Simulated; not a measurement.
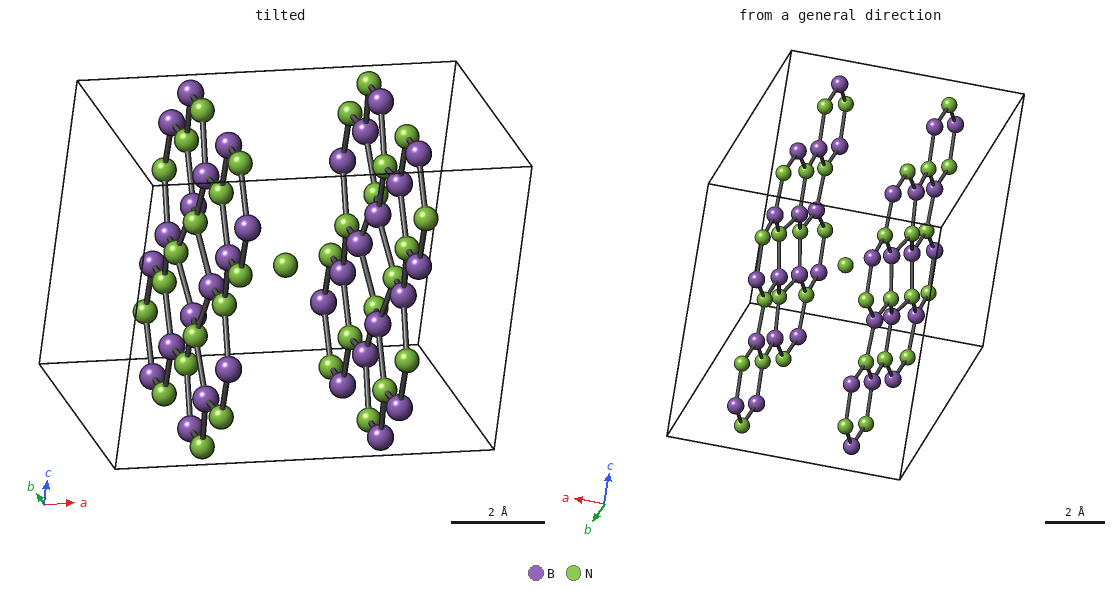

This ball-and-stick model is shown slightly off an axis and from a general direction. The wireframe shows the supercell. The host is BN, in a cell of 48 sites, and the cell carries a charge of -2.

### Where does the cell differ from the host, and how?

An interstitial nitrogen atom. It has no bonds drawn to it.

The calculation used an electronic-structure code, DFT PBE, scalar-relativistic, plane waves, PAW, with a cutoff energy of 420 eV, a 2×2×2 mesh of k-points, Gaussian smearing of 0.01 eV, collinear spins.

### Is the defect magnetic?

Yes, a net moment of 1.0 μB per cell in this solution.

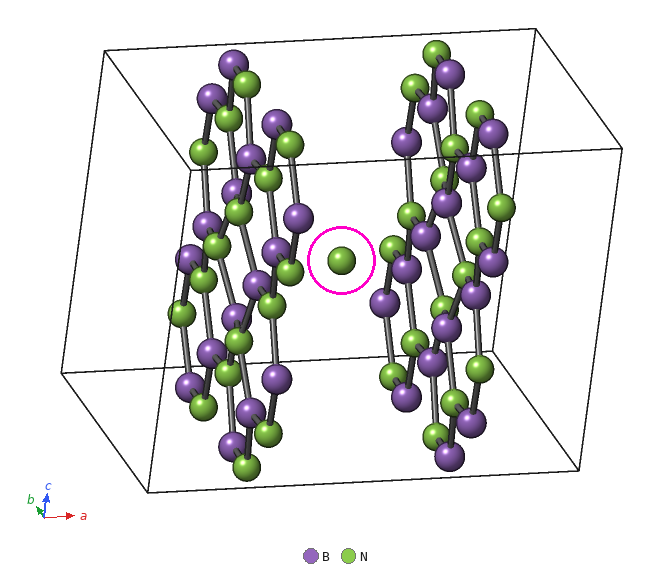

The same cell with a ring at the defect's site.

The atoms were relaxed in the host's cell with the program, DFT PBE, scalar-relativistic, plane waves, PAW.

A run of the PBE relaxation behind this (49 atoms in its input) needed 1.9 min on 4 threads of Arm Neoverse V1, with a peak memory of 2 GiB. The machine was shared with other jobs. The program was a development build.
